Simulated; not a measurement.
Al$_{4}$Ga$_{4}$HN$_{8}$ (cell charge +1, with a compensating background) (cell with a defect)

The calculation's input:

```
crystal:
  lattice:
    - [0.0, 0.0, -5.1427755738]
    - [3.1722208048, -5.4944476069, 0.0]
    - [-6.3444416097, 1.0e-10, 0.0]
  atoms:
    - { symbol: Al, position: [0.0020993073, 0.0025379832, 0.0012689916] }
    - { symbol: Al, position: [0.0021028046, 0.5005693934, 0.0012743215] }
    - { symbol: Al, position: [0.0081095157, 0.0012248823, 0.5006124411] }
    - { symbol: Al, position: [0.0021028046, 0.5005693934, 0.499295072] }
    - { symbol: Ga, position: [0.5032044516, 0.3345563866, 0.1672781933] }
    - { symbol: Ga, position: [0.5045757817, 0.8335737279, 0.1653052864] }
    - { symbol: Ga, position: [0.5045730377, 0.3365355728, 0.6682677864] }
    - { symbol: Ga, position: [0.5045757817, 0.8335737279, 0.6682684415] }
    - { symbol: "N", position: [0.8871542687, 0.3345568859, 0.167278443] }
    - { symbol: "N", position: [0.894973977, 0.8360968874, 0.1703615217] }
    - { symbol: "N", position: [0.8949729867, 0.3314715495, 0.6657357747] }
    - { symbol: "N", position: [0.894973977, 0.8360968874, 0.6657353657] }
    - { symbol: "N", position: [0.3702090319, 0.0049307776, 0.0024653888] }
    - { symbol: "N", position: [0.3702081881, 0.4993709042, 0.0024679284] }
    - { symbol: "N", position: [0.3782992267, 0.0012262374, 0.5006131187] }
    - { symbol: "N", position: [0.3702081881, 0.4993709042, 0.4969029757] }
    - { symbol: H, position: [0.6703899641, 0.6679045653, 0.8339522827] }
  host:
    lattice:
      - [3.1722208049, 0.0, 0.0]
      - [-1.5861104024, 2.7472238034, 0.0]
      - [0.0, 0.0, 5.1427755738]
    atoms:
      - { symbol: Al, position: [0.0, 0.0, 0.9992953872] }
      - { symbol: Ga, position: [0.6666666667, 0.3333333333, 0.4972710445] }
      - { symbol: "N", position: [0.6666666667, 0.3333333333, 0.1116634303] }
      - { symbol: "N", position: [0.0, 0.0, 0.628170148] }
total_charge: 1
basis:
  ecutwfc: 420
  xc_grid: 2
kpoints:
  mp_grid: { grid: [4, 4, 4], shift: [0.0, 0.0, 0.0] }
hamiltonian:
  xc: pbe
scf:
  occupations: { method: gaussian, width: 0.01 }
output:
  forces: true
  stress: false
  eigenvalues: true
  charged_corrections:
    defect_position: [0.70833333, 0.6875, 0.84375]
    epsilon: [[9.3114, 0.0, 0.0], [0.0, 9.3114, 0.0], [0.0, 0.0, 10.5144]]
  write_density: true
  write_potential: true
  elf: true
  volumetric_format: npy
relax:
  adjacent_minimum: "off"
  f_tol: 0.025
  max_steps: 45
```

Run with:

```sh
dft run input.yaml --threads 4 --pin off --max-ram 10240MiB --backend cpu --events-out ev --progress --plain --runs-dir out
```

The fields are those of the run's last geometry, not of the input's.

All numbers below come from an electronic-structure code, DFT PBE, scalar-relativistic, plane waves, PAW.

Predict the valence pseudo-density and electron localisation function between the atoms.

Answer. Al–N (1.84 Å): ρ at the midpoint is about 0.76 e/Å³; the ELF peaks at about 0.90 in the valence shell of N, 0.7 Å from its nucleus, and is about 0.90 at the midpoint.
Ga–N (1.93 Å): ρ at the midpoint is about 0.75 e/Å³; the ELF peaks at about 0.85 in the valence shell of N, 0.7 Å from its nucleus, and is about 0.45 at the midpoint.
Al–N (1.89 Å): ρ is about 0.7 e/Å³ halfway; the ELF peaks at about 0.90 between the atoms; a polar covalent bond.
Al–N (1.93 Å): ρ at the midpoint is about 0.64 e/Å³; the ELF peaks at about 0.90 between the atoms (a shared but strongly polarised pair).

Metal or insulator at this level of theory?

Answer. It is gapped, with a Kohn–Sham gap of 2.4 eV on the k-point mesh, an upper bound to the gap of this method.

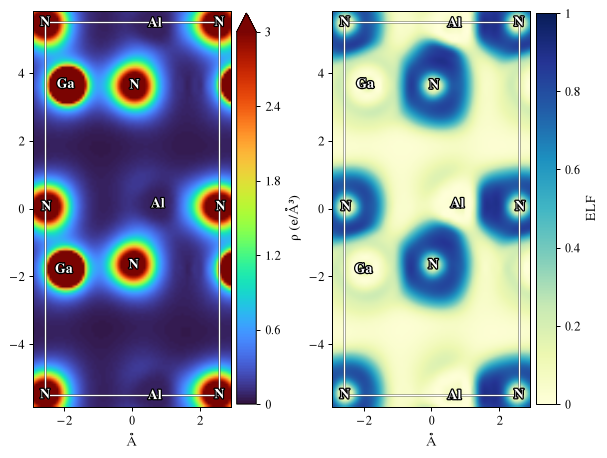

Computed valence pseudo-density and electron localisation function on the (011) plane of the calculation cell, in this order. 

In a PAW calculation such maps are meaningful between the atoms, not at the nuclei.

Cost: a run of the PBE relaxation behind this (17 atoms in its input) needed 1.8 min on 4 threads of Arm Neoverse V2, with a peak memory of 0.67 GiB. The machine was shared with other jobs. The program was a development build.
